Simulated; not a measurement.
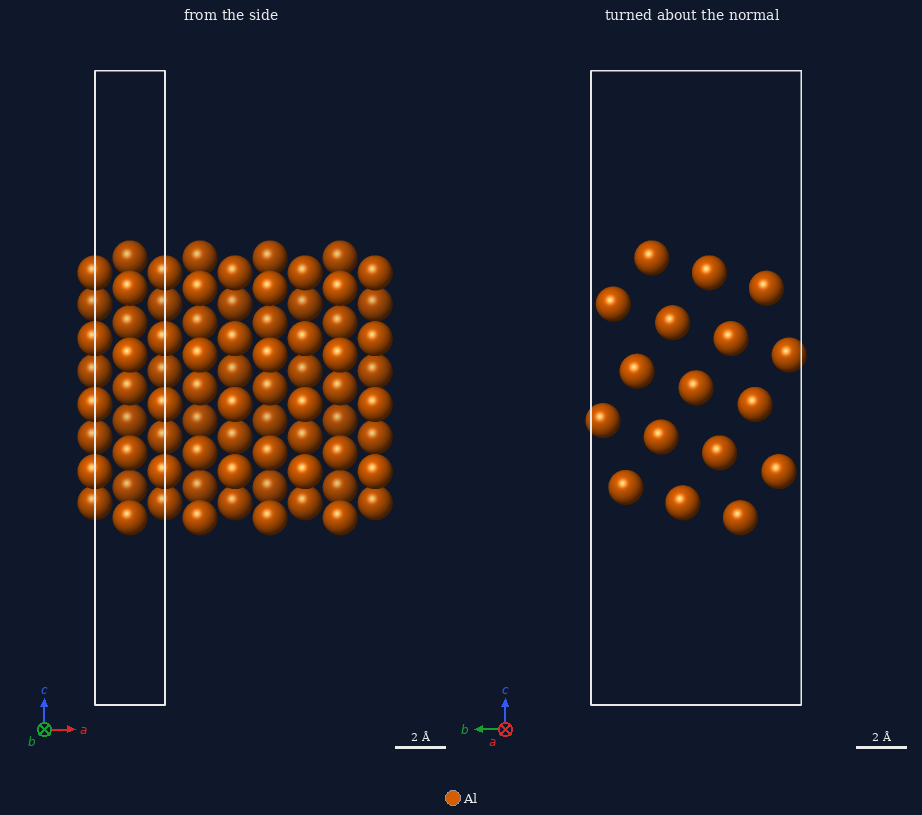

A spheres-only picture of a periodic slab, seen from the side and turned about the normal. The surface normal points up in side views; the box is the simulation cell. 4×1 cells are drawn in the plane, with atoms at the edges repeated.

The cell holds 17 Al. The slab was cut from bulk Al (Fm-3m).

> What is its extent along the surface normal?

About 11 Å from the lowest to the highest atom, with about 15 Å of vacuum to the next image.

> Which lattice plane is parallel to the surface?

(2 2 1).

Results below were computed with DFT PBEsol, scalar-relativistic, plane waves, PAW; the settings were a plane-wave cutoff of 420 eV, a 12×4×1 mesh of k-points, Gaussian smearing of 0.1 eV, no spin polarisation.

> How large is the work function at the top and at the bottom?

4.14 eV on both faces.

The structure comes from a structure based on an entry of the Crystallography Open Database, from which, or from its relaxed cell, a slab was cut. The atoms were relaxed in a fixed cell with DFT PBEsol, scalar-relativistic, plane waves, PAW.

Timing: the PBEsol relaxation behind this (17 atoms in its input) needed 94 s of wall time on 2 threads of Intel Xeon Platinum 8375C (Ice Lake), with a peak memory of 1 GiB. Launch command: `dft run input.yaml --threads 2 --pin off --max-ram 5120MiB --backend cpu --events-out ev --progress --plain --runs-dir out`. The host was shared, and the program was a development build.
